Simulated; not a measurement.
**GaP: 6 runs along one coordinate**

System: GaP (2 atoms in the cell).
Method: DFT r2SCAN, scalar-relativistic, plane waves, PAW, no spin polarisation.

The 6 runs differ only in the geometry, by a shift of atoms along one path in a fixed cell. The shift s is measured from run 4: Ga1 moves along the Cartesian direction (−0.71, 0.71, 0.00). The structure derives from an entry of the Crystallography Open Database.

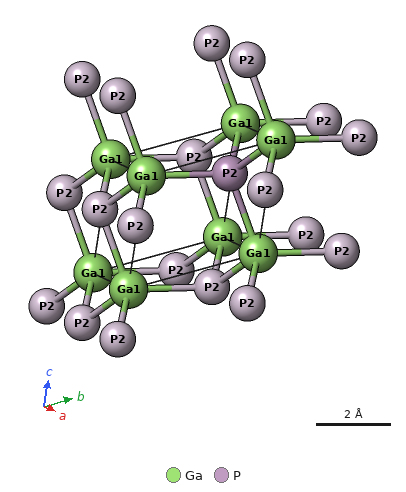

Figure 1. The structure of run 4 (ball-and-stick view of the cell of the calculation, seen slightly off an axis; neighbours outside the cell are drawn fainter; atoms are numbered from 1 in the order of the input). An atom can appear more than once, as a periodic image.

**Input of run 4**
```yaml
crystal:
  lattice:
    - [0.0, 2.72525, 2.72525]
    - [2.72525, 0.0, 2.72525]
    - [2.72525, 2.72525, 0.0]
  atoms:
    - { symbol: Ga, position: [-0.0064866231, 0.0064866231, 0.0] }
    - { symbol: P, position: [0.75, 0.75, 0.75] }
basis:
  ecutwfc: 500
kpoints:
  mp_grid: { grid: [8, 8, 8] }
hamiltonian:
  xc: r2scan
scf:
  occupations: { method: gaussian, width: 0.05 }
output:
  forces: true
  stress: true
  eigenvalues: true
```

Command:
```bash
dft run input.yaml --threads 1 --pin off --max-ram 2560MiB --backend cpu --events-out ev --progress --plain --runs-dir out
```

Run 3 differs from it as follows:
```diff
-    - { symbol: Ga, position: [-0.0064866231, 0.0064866231, 0.0] }
+    - { symbol: Ga, position: [-0.0097299346, 0.0097299346, 0.0] }
```

**Results, with one run withheld**

| run | shift s of Ga1 (Å) | free energy per atom, from the lowest run given (meV) | pressure (GPa) | gap on the mesh (eV) | force along the path (eV/Å) |
| --- | --- | --- | --- | --- | --- |
| 1 | −0.0625 | 19.19 | 0.32 | 1.55 | 0.897 |
| 2 | −0.0500 | 13.98 | 0.25 | 1.60 | 0.768 |
| 3 | −0.0125 | ? | ? | ? | ? |
| 4 | 0.0000 | 1.20 | 0.07 | 1.81 | 0.255 |
| 5 | 0.0125 | 0.00 | 0.05 | 1.85 | 0.128 |
| 6 | 0.0750 | 5.99 | 0.13 | 1.71 | −0.511 |

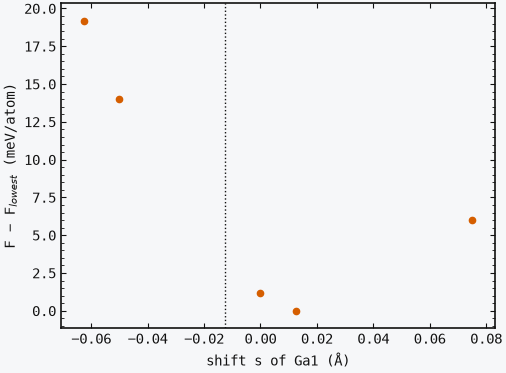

Figure 2. Free energy per atom of the runs given; the dotted line marks run 3.

Fit the runs given and predict run 3.

A cubic polynomial in the coordinate, fitted to the 5 runs given, misses them by under 0.01 meV per atom. With x = s + 0.0050, it reads F = 1.8975 − 153.05 x + 2561.6 x² − 113.28 x³ (meV per atom). At run 3 it gives 3.19 meV per atom, and the run itself gives 3.19. The slope of the fit gives a force −dF/ds of 0.383 eV/Å along the path (summed over the atoms that move), and the printed forces give 0.383 eV/Å. The fit has its minimum at s = 0.0249 Å. The gap on the mesh lies between 1.55 eV (run 1) and 1.85 eV (run 5); run 3 has 1.77 eV. These are gaps of this functional on this mesh, which can miss the band edges; they aren't the measured gap.

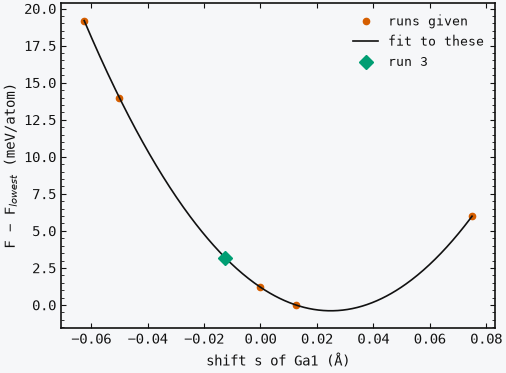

Figure 3. The fit and the withheld run.

**Output, shortened to warnings, some set-up lines, iterations and results (run 3)**
```
Basis set: ecut = 500 eV, 965 PW (Γ), exchange–correlation on 120×120×120 points (64 copies of the dense FFT grid, shifted against one another)
Symmetry: 2 space group operations
k-points: 150 of 512 (time reversal used)
Initial density: superposition of atomic densities (neutral atoms: chi_scale 0, normalization atom), corrected by the library's trained network
[...]
SCF iter   1: F=—  HF=-4550.466473 eV  |F-HF|=—  |Δ(HF+E_count)|=         —  Δρ=8.76e-3  dr2=1.84e-2  dr2_τ=7.38e-3  ethr=1.77e-3  ⟨swp⟩=5.8  Hψ=12527  notcnv=0
SCF iter   2: F=—  HF=-4550.476992 eV  |F-HF|=—  |Δ(HF+E_count)|=   1.05e-2  Δρ=2.33e-3  dr2=3.10e-3  dr2_τ=9.72e-5  ethr=1.02e-4  ⟨swp⟩=2.5  Hψ=5225  notcnv=0
SCF iter   3: F=—  HF=-4550.475453 eV  |F-HF|=—  |Δ(HF+E_count)|=   1.54e-3  Δρ=1.72e-3  dr2=5.13e-4  dr2_τ=7.46e-6  ethr=1.72e-5  ⟨swp⟩=2.0  Hψ=3878  notcnv=0
SCF iter   4: F=—  HF=-4550.475682 eV  |F-HF|=—  |Δ(HF+E_count)|=   2.29e-4  Δρ=2.42e-4  dr2=4.07e-5  dr2_τ=4.73e-7  ethr=2.85e-6  ⟨swp⟩=2.9  Hψ=3311  notcnv=0
SCF iter   5: F=—  HF=-4550.475670 eV  |F-HF|=—  |Δ(HF+E_count)|=   1.17e-5  Δρ=8.40e-5  dr2=2.45e-6  dr2_τ=2.90e-8  ethr=2.26e-7  ⟨swp⟩=2.0  Hψ=2410  notcnv=0
SCF iter   6: F=-4550.475669 eV  HF=-4550.475670 eV  |F-HF|=6.48e-8  |Δ(HF+E_count)|=   6.09e-7  Δρ=9.89e-6  dr2=3.93e-8  dr2_τ=3.50e-9  ethr=5.56e-10  ⟨swp⟩=5.0  Hψ=11732  …
SCF 1 converged in 6 iterations: F = -4550.475669 eV  dr2 = 3.93e-8
SCF converged after 6 iterations
Free energy (F): -4550.475669 eV
Harris-Foulkes:  -4550.475670 eV  (|F-HF|=6.48e-8)
Internal energy: -4550.475669 eV  (E = F + TS)
E sigma→0 (E₀):  -4550.475669 eV
Fermi energy:    7.898588 eV
--- Per-component energies (eV) ---
  E_band       = -67.656075
  E_kinetic    = 185.491417
  E_local      = -2202.783745  (includes V_loc(G=0)·N_el)
  E_nonlocal   = 460.448679
  E_hartree    = 1020.500824
  E_xc         = -120.994734
  E_vxc        = -124.840672  (∫ρ·V_xc dr)
  E_paw        = -2579.817321  (= ΣΔE_a)
  E_vpaw       = -432.995191  (= ΣTr[D̂ρ^β])
  E_aug_tail   = -0.000041  (compensation charges beyond the density's cutoff)
  E_vtau       = 6.015957  (kinetic-family band-sum trace: ∫τ·v_τ [+ j·A + Jᵃ·Aᵃ] dr)
  E_ewald      = -1312.576836
  E_core_change = -0.743912  (= ΣΔE_core)
  E_smearing   = -0.000000  (= −TS)
  E_closure    = 0.000000  (closes the sum)
  Σ components = -4550.475669   (vs F -4550.475669, Δ=0.00e0)
--- Forces (eV/Å), atoms counted from 1 ---
  atom   1  Ga    -0.27105065     0.27105065    -0.02196955
  atom   2  P      0.27104761    -0.27104761     0.02196871
  max |Σ_I F_I| component: 3.04e-6 eV/Å
--- Stress (GPa, compression-positive) ---
        0.083521      -0.065471       0.777811
       -0.065471       0.083521      -0.777811
        0.777811      -0.777811       0.114669
  P = ⅓ Tr σ = 0.0939 GPa (0.939 kbar)
```

Run times: 6 timed runs behind this (r2SCAN single point; inputs of 2 atoms) took 26 to 33 s of wall time each (median 31 s), on one thread of Intel Xeon at 2.5 GHz (Skylake/Cascade Lake). The hosts were shared with other jobs. The program was a development build.
